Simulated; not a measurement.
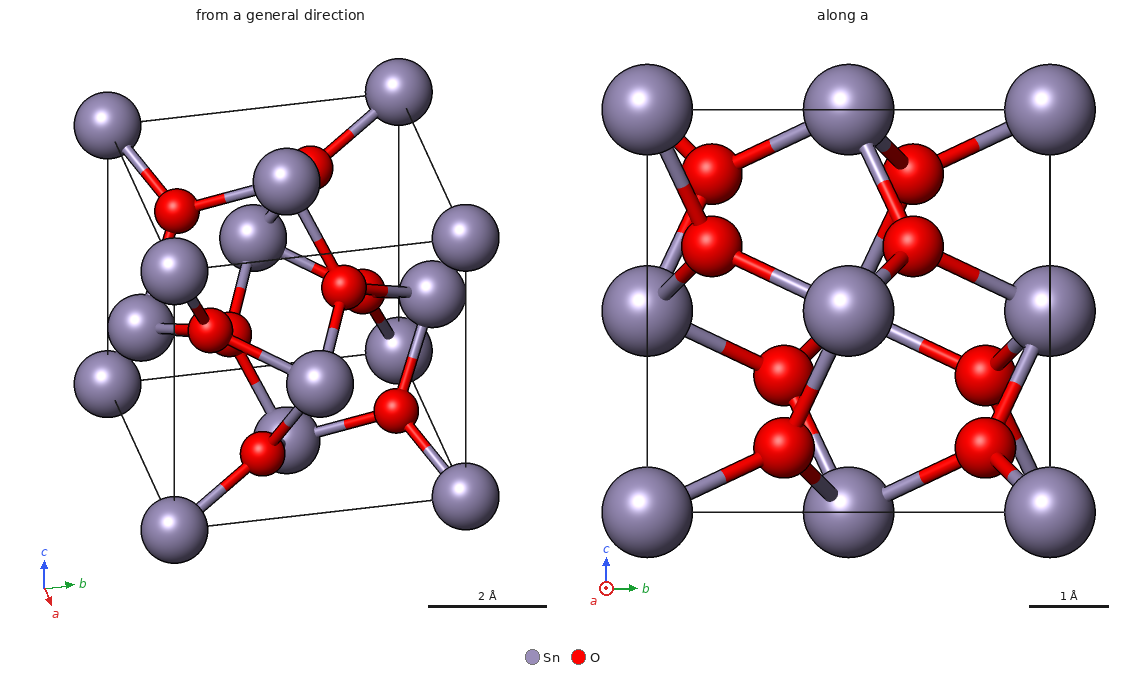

Shown here is a ball-and-stick view of the crystal, taken from a general direction and along the a axis. The conventional unit cell is drawn as a box.

Question: What ratio of elements does the structure have?

Answer: SnO2. The cell holds 4 Sn, 8 O, counting shared atoms by their share.

Question: Identify the Bravais lattice.

Answer: Primitive cubic.

Question: How many neighbours does O have, and of what kind?

Answer: Each O has three Sn in a trigonal planar arrangement at about 2.1 Å.

Question: Does the bonding give isolated units, chains, sheets or a framework?

Answer: The bonds build a three-dimensional framework.

The initial geometry was a structure listed in the Materials Project. The picture shows the end point of a geometry optimisation with DFT r2SCAN, scalar-relativistic, plane waves, PAW.

Run time: the r2SCAN cell relaxation behind this (12 atoms in its input) took 23 s on 2 threads of AMD EPYC 7R32 (Zen 2), with a peak memory of 0.85 GiB. The host was shared, and the program was a development build.
